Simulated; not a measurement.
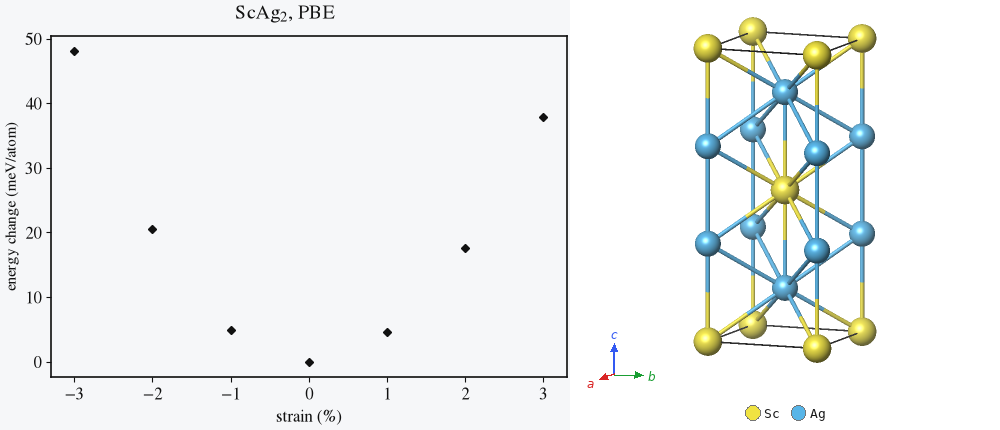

**Figure.** Energy change against strain for ScAg₂, space group I4/mmm (No. 139). The cell is drawn beside the plot.

The energy rises on both sides of the starting structure, which is therefore the lowest of these points. The energy change is 48.04 meV/atom at strain −3 % and 37.94 meV/atom at 3 %; the lowest computed point is at strain 0 % (0.00 meV/atom), in a single well. The solid is metallic at every point.

Computed with an electronic-structure code: energy, stress and cell of a relaxed crystal along a series of strains, atoms and what the cell freedom names relaxed within the symmetry; plane waves with PAW datasets, Γ-centred k mesh; energies extrapolated to zero smearing. Level: PBE, no spin polarisation.

wave cutoff 420 eV; k mesh 10×10×4; occupations Gaussian; smearing width 0.1 eV; strain kind isotropic; cell freedom cell held, all vectors scaled.

Cell as given: a = 3.568 Å, b = 3.568 Å, c = 8.966 Å, α = 90.00°, β = 90.00°, γ = 90.00°; 6 atoms.

Keep in mind: given cell holds a small stress on this mesh.

Wall-clock times with 6 atoms in the input: PBE single point, 12 s; PBE relaxation (6 runs), 71 s to 1.8 min each. They ran on one thread (processor not recorded). Each time covers all that its run computed. The program was a development build.
